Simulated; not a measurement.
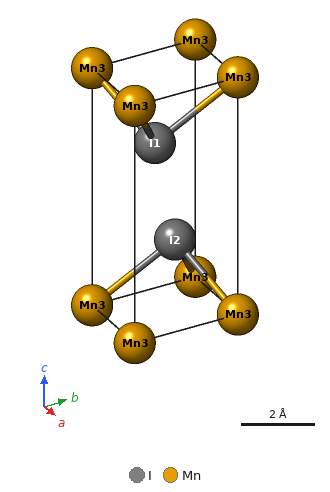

The input geometry of run A (ball-and-stick view of the cell of the calculation, seen slightly off an axis; atoms are numbered from 1 in the order of the input).

## What a change does: single-point calculation on MnI2

System: MnI2 (P-3m1, 3 atoms in the cell).
Method of run A: Kohn-Sham DFT of a periodic cell, LDA, built-in PAW, spin-polarised.

The structure derives from an entry of the Crystallography Open Database. Text and figures count atoms from 1; the logs count them from 0 in places.

### The input, run A
```yaml
crystal:
  lattice:
    - [4.1320796957, 0.0, 0.0]
    - [-2.0660398478, 3.5784859869, 0.0]
    - [0.0, 0.0, 6.7742268087]
  atoms:
    - { symbol: I, position: [0.6666666667, 0.3333333333, 0.75] }
    - { symbol: I, position: [0.3333333333, 0.6666666667, 0.25] }
    - { symbol: Mn, position: [0.0, 0.0, 0.0], spin: 4.0 }
hamiltonian:
  xc: lda
  pseudopotentials: { kind: paw }
magnetization:
  spin_polarized: true
kpoints:
  mp_grid: { grid: [7, 7, 4] }
scf:
  occupations: { method: fermi_dirac, width: 0.05 }
output:
  forces: true
  stress: true
  eigenvalues: true
```

Launched with:
```bash
dft run input.yaml --threads 2 --pin off --max-ram 5632MiB --backend cpu --events-out ev --progress --plain --runs-dir out
```

Hardware: 2 threads of Intel Xeon @ 2.70GHz, 189 GiB of memory available, shared host.

### Output, shortened to warnings, some set-up lines, iterations and results (run A)
```
Basis set: ecut = 420 eV, 1967 PW (Γ)
Symmetry: 12 space group operations
k-points: 28 of 196
Initial density: superposition of atomic densities (chi_scale 0.1, normalization cell, long waves kept (reshape's long-wave potential 0.12 eV rms))
[...]
SCF iter   1: F=—  HF=-18554.199967 eV  |F-HF|=—  |Δ(HF+E_count)|=         —  Δρ=5.88e-2 (↑5.88e-2 ↓3.87e-2)  dr2=1.64e1  dr2_m=1.62e-1  M=4.338 μB ∫|m|=4.339 μB  β_m=0.30  …
SCF iter   2: F=—  HF=-18554.022780 eV  |F-HF|=—  |Δ(HF+E_count)|=   1.77e-1  Δρ=3.12e-2 (↑3.12e-2 ↓1.65e-2)  dr2=3.87e0  dr2_m=2.96e-1  M=4.911 μB ∫|m|=4.911 μB  β_m=0.38  …
SCF iter   3: F=—  HF=-18553.671518 eV  |F-HF|=—  |Δ(HF+E_count)|=   3.51e-1  Δρ=1.43e-2 (↑1.43e-2 ↓1.05e-2)  dr2=1.19e0  dr2_m=8.62e-2  M=4.995 μB ∫|m|=4.995 μB  β_m=0.52  …
SCF iter   4: F=—  HF=-18553.399127 eV  |F-HF|=—  |Δ(HF+E_count)|=   2.72e-1  Δρ=4.06e-3 (↑3.33e-3 ↓4.06e-3)  dr2=1.28e-1  dr2_m=1.03e-3  M=5.000 μB ∫|m|=5.000 μB  β_m=0.76  …
SCF iter   5: F=—  HF=-18553.423199 eV  |F-HF|=—  |Δ(HF+E_count)|=         —  Δρ=2.46e-3 (↑1.38e-3 ↓2.46e-3)  dr2=1.91e-2  dr2_m=2.00e-3  M=5.000 μB ∫|m|=5.000 μB  β_m=0.76  …
[... 5 lines ...]
SCF iter  11: F=—  HF=-18553.419138 eV  |F-HF|=—  |Δ(HF+E_count)|=   1.76e-6  Δρ=2.14e-5 (↑1.37e-5 ↓2.14e-5)  dr2=2.41e-6  dr2_m=2.55e-8  M=5.000 μB ∫|m|=5.000 μB  β_m=0.94  …
SCF iter  12: F=—  HF=-18553.419138 eV  |F-HF|=—  |Δ(HF+E_count)|=   2.53e-7  Δρ=6.13e-6 (↑6.13e-6 ↓5.60e-6)  dr2=1.85e-7  dr2_m=1.06e-8  M=5.000 μB ∫|m|=5.000 μB  β_m=0.97  …
SCF iter  13: F=—  HF=-18553.419138 eV  |F-HF|=—  |Δ(HF+E_count)|=   1.02e-7  Δρ=3.84e-6 (↑3.84e-6 ↓3.65e-6)  dr2=6.37e-8  dr2_m=4.85e-10  M=5.000 μB ∫|m|=5.000 μB  β_m=0.99  …
SCF iter  14: F=-18553.419138 eV  HF=-18553.419138 eV  |F-HF|=8.85e-9  |Δ(HF+E_count)|=   5.31e-9  Δρ=1.95e-6 (↑4.33e-7 ↓1.95e-6)  dr2=1.10e-8  dr2_m=6.08e-10  M=5.000 μB …
SCF 1 converged in 14 iterations: F = -18553.419138 eV  dr2 = 1.10e-8
SCF converged after 14 iterations
Magnetization: 5.0000 μB (27.0000 up, 22.0000 down)
Absolute magnetization: 5.0002 μB (∫|ρ↑−ρ↓|, with the PAW one-centre terms)
Spin contamination: 0.0085 ħ² per cell (⟨S²⟩ above its minimum at these occupations)
Per-site moments (μB) at R_I (Å): [(0.11336846092898921, 1.206835366027255), (0.11336846092898914, 1.2068353660272548), (4.430424349178479, 1.2068353660272548)]
Free energy (F): -18553.419138 eV
Harris-Foulkes:  -18553.419138 eV  (|F-HF|=8.85e-9)
Internal energy: -18553.419121 eV  (E = F + TS)
E sigma→0 (E₀):  -18553.419129 eV
Entropy (-TS):   -0.000018 eV (-0.006 meV/atom)
Fermi energy:    6.944457 eV
--- Per-component energies (eV) ---
  E_band       = -1104.195715
  E_kinetic    = 677.209610
  E_local      = -6807.603084  (includes V_loc(G=0)·N_el)
  E_nonlocal   = 85.744771
  E_hartree    = 3243.109189
  E_xc         = -363.062865
  E_vxc        = -396.845076  (∫ρ·V_xc dr)
  E_paw        = -10569.472109  (= ΣΔE_a)
  E_vpaw       = -1148.924359  (= ΣTr[D̂ρ^β])
  E_aug_tail   = 0.000105  (compensation charges beyond the density's cutoff)
  E_ewald      = -4821.291120
  E_core_change = 1.946383  (= ΣΔE_core)
  E_smearing   = -0.000018  (= −TS)
  E_closure    = 0.000000  (closes the sum)
  Σ components = -18553.419138   (vs F -18553.419138, Δ=0.00e0)
--- Forces (eV/Å), atoms counted from 1 ---
  atom   1  I      0.00000000    -0.00000000     0.57930052
  atom   2  I     -0.00000000     0.00000000    -0.57930052
  atom   3  Mn    -0.00000000    -0.00000000     0.00000000
  max |Σ_I F_I| component: 1.16e-18 eV/Å
--- Stress (GPa, compression-positive) ---
       -3.456123      -0.000000      -0.000000
        0.000000      -3.456123       0.000000
       -0.000000       0.000000      -3.517401
  P = ⅓ Tr σ = -3.4765 GPa (-34.765 kbar)
```

For run B the input was changed thus:
```diff
-  xc: lda
+  xc: pbesol
```

Predict how the results change.

The total energies belong to different methods, so their difference says nothing on which is more stable or more accurate. The gap on the mesh goes from 0.82 to 1.05 eV. The pressure goes from −3.48 to −1.95 GPa. The largest force goes from 0.579 to 0.450 eV/Å. The functional changes from LDA to PBEsol. Along LDA, PBEsol, PBE and RPBE the binding weakens and the preferred volume grows, so the same cell is under more pressure with the later ones. The SCF takes 12 iterations against 14.

### Output, shortened to warnings, some set-up lines, iterations and results (run B)
```
Basis set: ecut = 420 eV, 1967 PW (Γ), exchange–correlation on 60×60×96 points (8 copies of the dense FFT grid, shifted against one another)
Symmetry: 12 space group operations
k-points: 28 of 196
Initial density: superposition of atomic densities (chi_scale 0.1, normalization cell, long waves kept (reshape's long-wave potential 0.12 eV rms))
[...]
SCF iter   1: F=—  HF=-18735.182882 eV  |F-HF|=—  |Δ(HF+E_count)|=         —  Δρ=6.09e-2 (↑6.09e-2 ↓3.38e-2)  dr2=1.50e1  dr2_m=2.67e-1  M=4.496 μB ∫|m|=4.497 μB  β_m=0.30  …
SCF iter   2: F=—  HF=-18734.903193 eV  |F-HF|=—  |Δ(HF+E_count)|=   2.80e-1  Δρ=3.25e-2 (↑3.25e-2 ↓1.65e-2)  dr2=3.77e0  dr2_m=3.31e-1  M=4.967 μB ∫|m|=4.967 μB  β_m=0.40  …
SCF iter   3: F=—  HF=-18734.429177 eV  |F-HF|=—  |Δ(HF+E_count)|=   4.74e-1  Δρ=1.27e-2 (↑1.27e-2 ↓9.44e-3)  dr2=6.26e-1  dr2_m=7.81e-2  M=5.000 μB ∫|m|=5.000 μB  β_m=0.53  …
SCF iter   4: F=—  HF=-18734.271289 eV  |F-HF|=—  |Δ(HF+E_count)|=   1.58e-1  Δρ=4.70e-3 (↑1.84e-3 ↓4.70e-3)  dr2=3.03e-2  dr2_m=3.36e-3  M=5.000 μB ∫|m|=5.000 μB  β_m=0.75  …
SCF iter   5: F=—  HF=-18734.303435 eV  |F-HF|=—  |Δ(HF+E_count)|=         —  Δρ=2.60e-3 (↑5.34e-4 ↓2.60e-3)  dr2=1.07e-2  dr2_m=1.29e-3  M=5.000 μB ∫|m|=5.000 μB  β_m=0.75  …
SCF iter   6: F=—  HF=-18734.305250 eV  |F-HF|=—  |Δ(HF+E_count)|=   1.81e-3  Δρ=1.92e-3 (↑1.92e-3 ↓4.12e-4)  dr2=2.06e-3  dr2_m=9.46e-4  M=5.000 μB ∫|m|=5.000 μB  β_m=0.73  …
SCF iter   7: F=—  HF=-18734.304230 eV  |F-HF|=—  |Δ(HF+E_count)|=   1.02e-3  Δρ=5.06e-4 (↑2.80e-4 ↓5.06e-4)  dr2=7.04e-4  dr2_m=1.82e-5  M=5.000 μB ∫|m|=5.000 μB  β_m=0.71  …
SCF iter   8: F=—  HF=-18734.304232 eV  |F-HF|=—  |Δ(HF+E_count)|=   2.29e-6  Δρ=1.48e-4 (↑9.43e-5 ↓1.48e-4)  dr2=9.14e-5  dr2_m=1.84e-6  M=5.000 μB ∫|m|=5.000 μB  β_m=0.86  …
SCF iter   9: F=—  HF=-18734.304292 eV  |F-HF|=—  |Δ(HF+E_count)|=   5.97e-5  Δρ=9.55e-5 (↑5.12e-5 ↓9.55e-5)  dr2=2.55e-5  dr2_m=7.98e-7  M=5.000 μB ∫|m|=5.000 μB  β_m=0.90  …
SCF iter  10: F=—  HF=-18734.304307 eV  |F-HF|=—  |Δ(HF+E_count)|=   1.46e-5  Δρ=3.14e-5 (↑1.77e-5 ↓3.14e-5)  dr2=2.98e-6  dr2_m=7.00e-8  M=5.000 μB ∫|m|=5.000 μB  β_m=0.91  …
SCF iter  11: F=—  HF=-18734.304308 eV  |F-HF|=—  |Δ(HF+E_count)|=   1.40e-6  Δρ=3.87e-6 (↑3.87e-6 ↓2.99e-6)  dr2=6.98e-8  dr2_m=6.68e-10  M=5.000 μB ∫|m|=5.000 μB  β_m=0.96  …
SCF iter  12: F=-18734.304308 eV  HF=-18734.304308 eV  |F-HF|=7.38e-9  |Δ(HF+E_count)|=   1.63e-7  Δρ=1.01e-6 (↑1.01e-6 ↓8.73e-7)  dr2=5.68e-9  dr2_m=2.93e-11  M=5.000 μB …
SCF 1 converged in 12 iterations: F = -18734.304308 eV  dr2 = 5.68e-9
SCF converged after 12 iterations
Magnetization: 5.0000 μB (27.0000 up, 22.0000 down)
Absolute magnetization: 5.0004 μB (∫|ρ↑−ρ↓|, with the PAW one-centre terms)
Spin contamination: 0.0109 ħ² per cell (⟨S²⟩ above its minimum at these occupations)
Per-site moments (μB) at R_I (Å): [(0.10146529136232808, 1.206835366027255), (0.10146529136232776, 1.2068353660272548), (4.46791010980712, 1.2068353660272548)]
Free energy (F): -18734.304308 eV
Harris-Foulkes:  -18734.304308 eV  (|F-HF|=7.38e-9)
Internal energy: -18734.304306 eV  (E = F + TS)
E sigma→0 (E₀):  -18734.304307 eV
Entropy (-TS):   -0.000002 eV (-0.001 meV/atom)
Fermi energy:    7.210081 eV
--- Per-component energies (eV) ---
  E_band       = -1098.097146
  E_kinetic    = 675.563614
  E_local      = -6794.504260  (includes V_loc(G=0)·N_el)
  E_nonlocal   = 77.443294
  E_hartree    = 3241.417402
  E_xc         = -362.501824
  E_vxc        = -395.697357  (∫ρ·V_xc dr)
  E_paw        = -10751.425360  (= ΣΔE_a)
  E_vpaw       = -1143.737656  (= ΣTr[D̂ρ^β])
  E_aug_tail   = 0.000015  (compensation charges beyond the density's cutoff)
  E_ewald      = -4821.291120
  E_core_change = 0.993934  (= ΣΔE_core)
  E_smearing   = -0.000002  (= −TS)
  E_closure    = 0.000000  (closes the sum)
  Σ components = -18734.304308   (vs F -18734.304308, Δ=0.00e0)
--- Forces (eV/Å), atoms counted from 1 ---
  atom   1  I      0.00000000    -0.00000000     0.44959125
  atom   2  I     -0.00000000     0.00000000    -0.44959125
  atom   3  Mn     0.00000000     0.00000000     0.00000000
  max |Σ_I F_I| component: 2.31e-18 eV/Å
--- Stress (GPa, compression-positive) ---
       -1.961190       0.000000      -0.000000
        0.000000      -1.961190       0.000000
       -0.000000       0.000000      -1.938791
  P = ⅓ Tr σ = -1.9537 GPa (-19.537 kbar)
```

### The two runs side by side

```tsv
quantity	run A	run B
outcome	converged	converged
free energy per atom (eV)	−6184.4730	−6244.7681
gap on the mesh (eV)	0.82	1.05
net moment of the cell (μB)	5.00	5.00
absolute moment of the cell (μB)	5.00	5.00
pressure (GPa)	−3.48	−1.95
largest force (eV/Å)	0.579	0.450
SCF iterations	14	12
irreducible k-points	28	28
plane waves at Γ	1967	1967
wall time (shared host)	8 s	7.9 s
```
